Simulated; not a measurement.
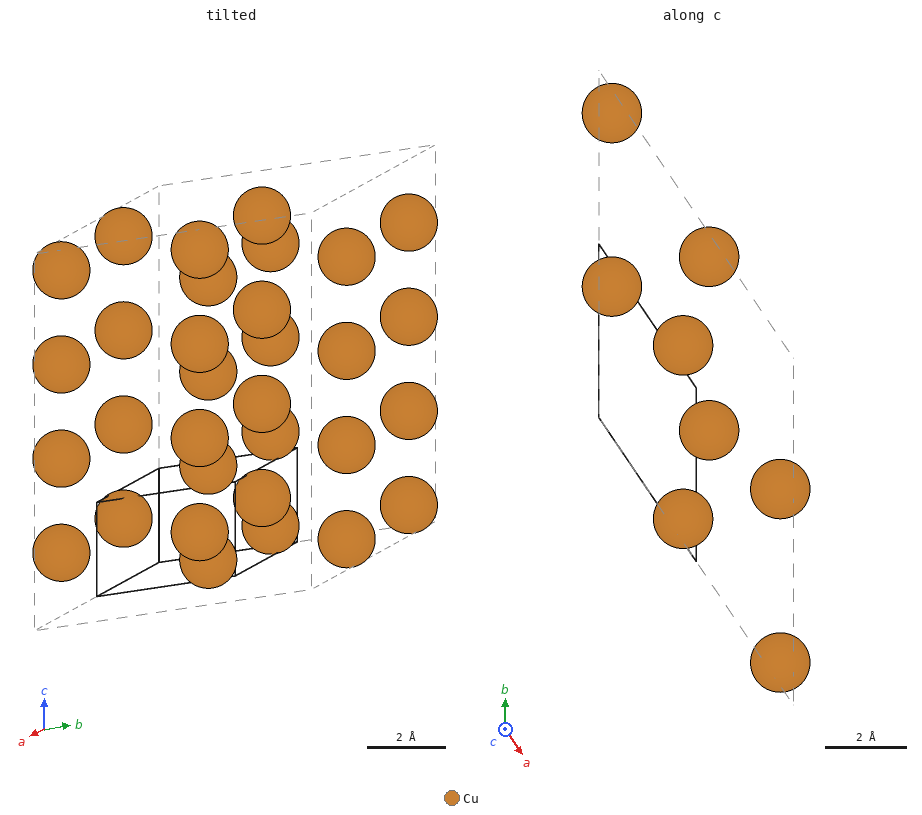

Spheres-only model, viewed slightly off an axis and along the c axis. Shown are 2×2×4 repeats of the simulation cell, one of them outlined in solid lines.

The calculation's input:
```yaml
crystal:
  lattice:
    - [1.2550176007, -4.0956693507, 0.0]
    - [1.2550176007, 4.0956693507, 0.0]
    - [0.0, 0.0, 2.4754955235]
  atoms:
    - { symbol: Cu, position: [0.13386665, 0.86613335, 0.25] }
    - { symbol: Cu, position: [0.86613335, 0.13386665, 0.75] }
basis:
  ecutwfc: 420
kpoints:
  mp_grid: { grid: [20, 20, 20] }
hamiltonian:
  xc: pbesol
scf:
  occupations: { method: gaussian, width: 0.15 }
output:
  forces: true
  stress: true
  eigenvalues: true
```
Run as:
```sh
dft run input.yaml --threads 1 --pin off --max-ram 2560MiB --backend cpu --events-out ev --progress --plain --runs-dir out
```

Results below were computed with an electronic-structure code, DFT PBEsol, scalar-relativistic, plane waves, PAW; the settings were 420 eV cutoff, k-grid 20×20×20, Gaussian smearing of 0.15 eV, no spin polarisation.

**Metal or not?**

No gap: in this calculation bands cross the Fermi level.

**Give the pressure and its sign.**

The computed pressure is -8.7 GPa (stretched: it would shrink). The stress isn't hydrostatic: its largest component is 10.5 GPa in size.

It derives from a structure listed in the Materials Project. The cell was then strained or its atoms displaced on purpose. A calculation with the program used it as input.

At this level of theory the run's own cell isn't at rest (stretched, at -9 GPa), so its distances can differ from those at equilibrium, the more so the softer the solid.

Run time: the PBEsol single point behind this (2 atoms in its input) took 28 s of wall time on one thread of Arm Neoverse V2, with a peak memory of 0.78 GiB. The host was shared, so the time is rough. The program was a development build.
